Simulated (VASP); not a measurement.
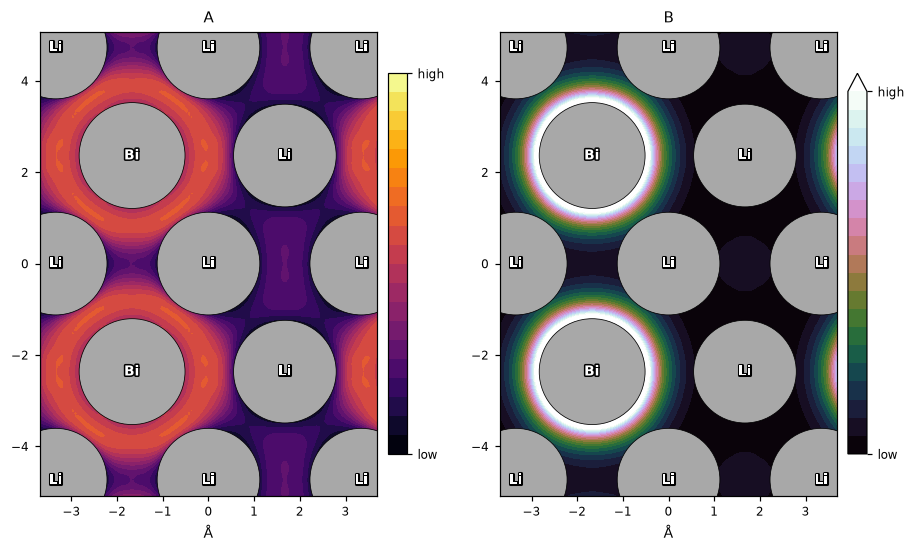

Li3Bi: 2 fields on the (101) plane of the conventional cell, with unlabelled colour scales. Grey discs cover the atomic cores.

Space group Fm-3m; a cell that goes back to a database of computed crystals (as listed there, or changed since), not necessarily the ambient phase.

Computed with Kohn-Sham DFT of a periodic cell, PBE, VASP PAW PBE potentials, recommended (VASP 6.6.1).

**The panels show electron localisation function and valence pseudo-density in some order. Assign them.**

Panel A: electron localisation function. Panel B: valence pseudo-density. From the grid: Li–Bi (2.90 Å): the density is about 0.21 e/Å³ at the midpoint; the ELF reaches about 0.60 near the midpoint. Li–Bi (3.35 Å): the density is about 0.13 e/Å³ at the midpoint, with its minimum of 0.06 e/Å³ about 1.0 Å from Li; the ELF reaches about 0.60 near the midpoint.

The PBE single point behind this (4 atoms in its input) needed 11 s of wall time on one MPI rank of Intel Xeon 6975P-C (Granite Rapids). Launch command: `mpirun -np 1 vasp_std > vasp.out`. The host was shared with other jobs, which can slow a run.
